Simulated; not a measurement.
# LiMnAs: what the fields show

```cif
data_structure
_symmetry_space_group_name_H-M 'P 1'
_symmetry_Int_Tables_number 1
_cell_length_a 4.1760
_cell_length_b 4.1760
_cell_length_c 6.0529
_cell_angle_alpha 90.000
_cell_angle_beta 90.000
_cell_angle_gamma 90.000
_cell_volume 105.55
loop_
_atom_site_label
_atom_site_type_symbol
_atom_site_fract_x
_atom_site_fract_y
_atom_site_fract_z
_atom_site_occupancy
As1 As 0.50000 0.00000 0.24200 1
As2 As 0.00000 0.50000 0.75800 1
Mn1 Mn 0.50000 0.50000 0.00000 1
Mn2 Mn 0.00000 0.00000 0.00000 1
Li1 Li 0.50000 0.50000 0.50000 1
Li2 Li 0.00000 0.00000 0.50000 1
```

Space group P4/nmm; not relaxed (largest force 0.8 eV/Å); computed pressure about −4 GPa in this cell; the SCF solution may not be the lowest one; the program warned that another magnetic order may lie lower; spin-polarised.

All numbers below come from Kohn-Sham DFT of a periodic cell, PBEsol, built-in PAW.

Core electrons are frozen (PAW), and the valence fields are smoothed inside the atomic spheres.

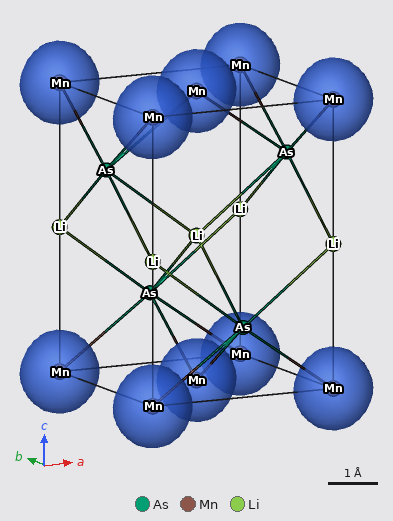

Figure 1. Isosurface of the spin density at +0.3 e/Å³ (blue), seen slightly off an axis. Sticks mark near contacts.

> Describe the spin distribution.

The spin density sits on Mn: +3.4 μB (×2) in one cell of 6 atoms, with smaller moments on other sites: As (up to −0.05 μB): parallel moments (a ferromagnetic arrangement) in this solution. The cell of the calculation (6 atoms) carries 7.5 μB of net spin moment.

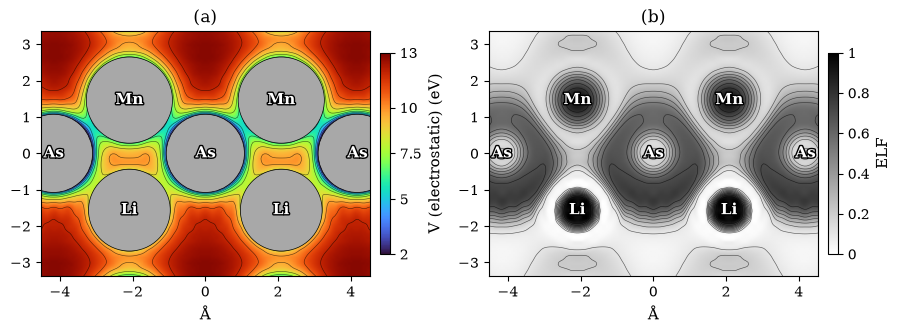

Figure 2. (a) electrostatic potential (local pseudopotential plus Hartree) felt by an electron; (b) electron localisation function on the (010) plane of the conventional cell. Grey discs cover the atomic cores in the potential map.

> Interpret the plot.

- The plane passes through As, Mn and Li nuclei.
- Mn–As (2.55 Å): the ELF is about 0.45 at the midpoint.
- Li–As (2.61 Å): the ELF peaks at about 0.75 in the valence shell of As, 1.2 Å from its nucleus, and is about 0.75 at the midpoint.
- The features right at Mn and Li lie inside the PAW spheres, where the map follows smoothed inner orbitals and isn't to be read closely.
- Outside the cores the potential energy rises away from the atoms and is highest about 2.4 Å from the nearest atoms; its zero is arbitrary.

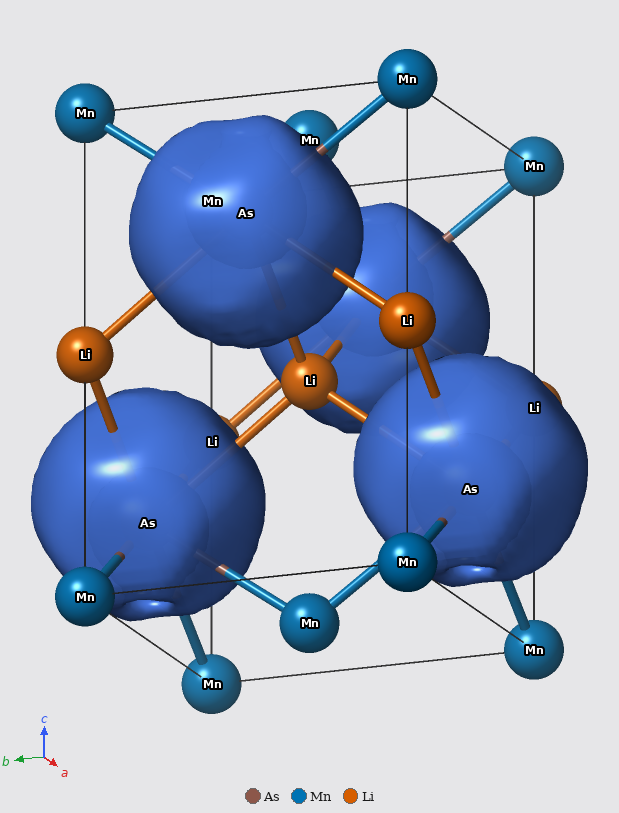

Figure 3. Isosurface of the ELF at 0.6 (blue), seen at an oblique angle. Core shells and regions of very low density are left out. Sticks mark near contacts.

> Describe the localisation domains.

The ELF exceeds this value in two regions wrapped around As (the valence shell of each), counted in one cell of 6 atoms. Any copies at cell faces, edges or corners count once.

Time and hardware: a run of the PBEsol single point behind this (6 atoms in its input) needed 28 s of wall time on one thread of Intel Xeon at 2.3 GHz, with a peak memory of 0.59 GiB. Launch command: `dft run input.yaml --threads 1 --pin off --max-ram 3584MiB --backend cpu --events-out ev --progress --plain --runs-dir out`. The host was shared, and the program was a development build.
